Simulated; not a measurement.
## Electronic structure of WCl$_{5}$ in real space

Input

```
crystal:
  lattice:
    - [8.8894243092, -8.9902228607, 0.0]
    - [8.8894243092, 8.9902228607, 0.0]
    - [-0.6596013678, 0.0, 6.1963034383]
  atoms:
    - { symbol: W, position: [0.22693759, 0.43981733, 0.43319349] }
    - { symbol: W, position: [0.56018267, 0.77306241, 0.56680651] }
    - { symbol: W, position: [0.77306241, 0.56018267, 0.56680651] }
    - { symbol: W, position: [0.43981733, 0.22693759, 0.43319349] }
    - { symbol: W, position: [0.89358838, 0.10641163, 0.0] }
    - { symbol: W, position: [0.10641163, 0.89358838, 0.0] }
    - { symbol: Cl, position: [0.31799587, 0.5064286, 0.17245358] }
    - { symbol: Cl, position: [0.4935714, 0.68200413, 0.82754642] }
    - { symbol: Cl, position: [0.68200413, 0.4935714, 0.82754642] }
    - { symbol: Cl, position: [0.5064286, 0.31799587, 0.17245358] }
    - { symbol: Cl, position: [0.21637892, 0.59894024, 0.62247955] }
    - { symbol: Cl, position: [0.40105976, 0.78362108, 0.37752045] }
    - { symbol: Cl, position: [0.07531722, 0.07531722, 0.86517312] }
    - { symbol: Cl, position: [0.92468278, 0.92468278, 0.13482688] }
    - { symbol: Cl, position: [0.26793312, 0.88583245, 0.86509309] }
    - { symbol: Cl, position: [0.11416755, 0.73206688, 0.13490691] }
    - { symbol: Cl, position: [0.73206688, 0.11416755, 0.13490691] }
    - { symbol: Cl, position: [0.88583245, 0.26793312, 0.86509309] }
    - { symbol: Cl, position: [0.16948272, 0.98158283, 0.31437341] }
    - { symbol: Cl, position: [0.01841717, 0.83051728, 0.68562659] }
    - { symbol: Cl, position: [0.83051728, 0.01841717, 0.68562659] }
    - { symbol: Cl, position: [0.98158283, 0.16948272, 0.31437341] }
    - { symbol: Cl, position: [0.2601939, 0.2601939, 0.24686374] }
    - { symbol: Cl, position: [0.7398061, 0.7398061, 0.75313626] }
    - { symbol: Cl, position: [0.45004513, 0.06745361, 0.24460222] }
    - { symbol: Cl, position: [0.93254639, 0.54995487, 0.75539778] }
    - { symbol: Cl, position: [0.54995487, 0.93254639, 0.75539778] }
    - { symbol: Cl, position: [0.06745361, 0.45004513, 0.24460222] }
    - { symbol: Cl, position: [0.34821486, 0.16034489, 0.69336911] }
    - { symbol: Cl, position: [0.83965511, 0.65178514, 0.30663089] }
    - { symbol: Cl, position: [0.65178514, 0.83965511, 0.30663089] }
    - { symbol: Cl, position: [0.16034489, 0.34821486, 0.69336911] }
    - { symbol: Cl, position: [0.40661118, 0.40661118, 0.61895665] }
    - { symbol: Cl, position: [0.59338882, 0.59338882, 0.38104335] }
    - { symbol: Cl, position: [0.59894024, 0.21637892, 0.62247955] }
    - { symbol: Cl, position: [0.78362108, 0.40105976, 0.37752045] }
basis:
  ecutwfc: 420
kpoints:
  mp_grid: { grid: [4, 4, 6] }
hamiltonian:
  xc: pbe
scf:
  occupations: { method: gaussian, width: 0.1 }
output:
  forces: true
  stress: true
  eigenvalues: true
  write_density: true
  write_potential: true
  elf: true
  volumetric_format: npy
relax:
  adjacent_minimum: "off"
  f_tol: 0.01
  max_steps: 80
  cell: { stress_tol: 0.05 }
```

Run with:

```sh
dft run input.yaml --threads 8 --pin off --max-ram 20480MiB --backend cpu --events-out ev --progress --plain --runs-dir out
```

The fields are those of the relaxed geometry.

Space group C2/m; a structure from a database of computed crystals, not necessarily the ambient phase; started from the database_12 prototype, which need not be the ambient phase.

Method: DFT PBE, scalar-relativistic, plane waves, PAW.

Core electrons are frozen (PAW), and the valence fields are smoothed inside the atomic spheres.

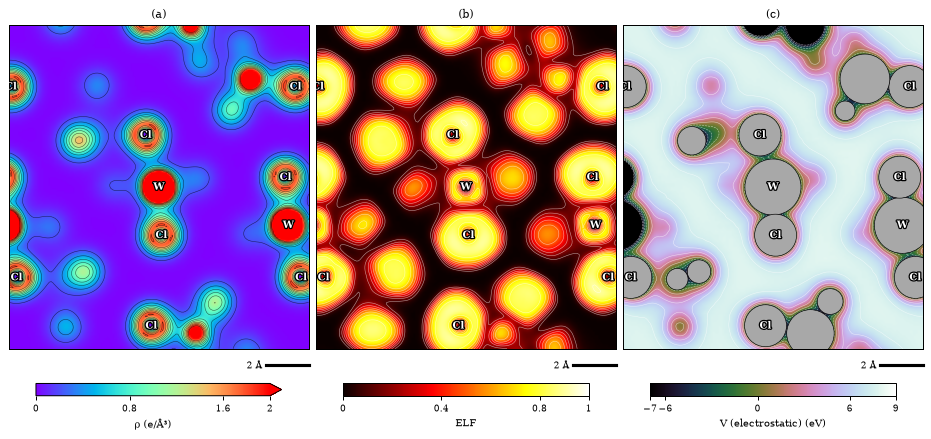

Figure 1. (a) valence pseudo-density; (b) electron localisation function; (c) electrostatic potential (local pseudopotential plus Hartree) felt by an electron on the (101̄) plane of the calculation cell. Grey discs cover the atomic cores in the potential map.

**Interpret the plot.**

The section cuts through W and Cl sites. Atoms just off the plane (W, 0.6 Å away and Cl, 0.7 Å away) can leave unmarked features too. W–Cl (2.26 Å): ρ is about 0.78 e/Å³ halfway; the ELF peaks at about 0.80 in the valence shell of Cl, 0.8 Å from its nucleus, and is about 0.40 at the midpoint. W–Cl (2.51 Å): ρ at the midpoint is about 0.47 e/Å³; the ELF peaks at about 0.85 in the valence shell of Cl, 0.8 Å from its nucleus, and is about 0.35 at the midpoint. Between the atoms the lowest density in this plane is 0.003 e/Å³. The features right at W lie inside the PAW spheres, where the map follows smoothed inner orbitals and isn't to be read closely. Outside the cores the potential energy rises away from the atoms and is highest about 2.1 Å from the nearest atoms; its zero is arbitrary.

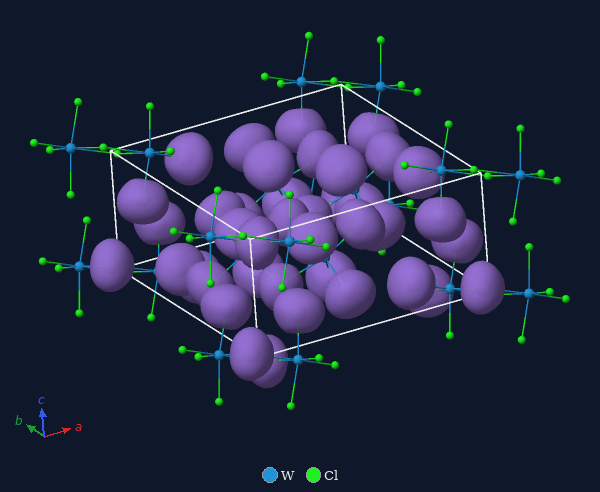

Figure 2. Isosurface of the ELF at 0.7 (purple), seen at an oblique angle. Core shells and regions of very low density are left out. Sticks mark near contacts.

**Where are the electrons localised?**

The ELF exceeds this value in 30 regions wrapped around Cl (the valence shell of each), counted in one cell of 36 atoms. Any copies at cell faces, edges or corners count once.

**Does the calculation make it a metal, or give it a gap?**

It has no gap at the Fermi level in this calculation; for some compounds with open d or f shells that is a failure of the functional, or of the magnetic order tried, and not a property.

The PBE cell relaxation behind this (36 atoms in its input) took 11 min of wall time on 8 threads of Intel Xeon Platinum 8375C (Ice Lake), with a peak memory of 10 GiB. The host was shared, and the program was a development build.
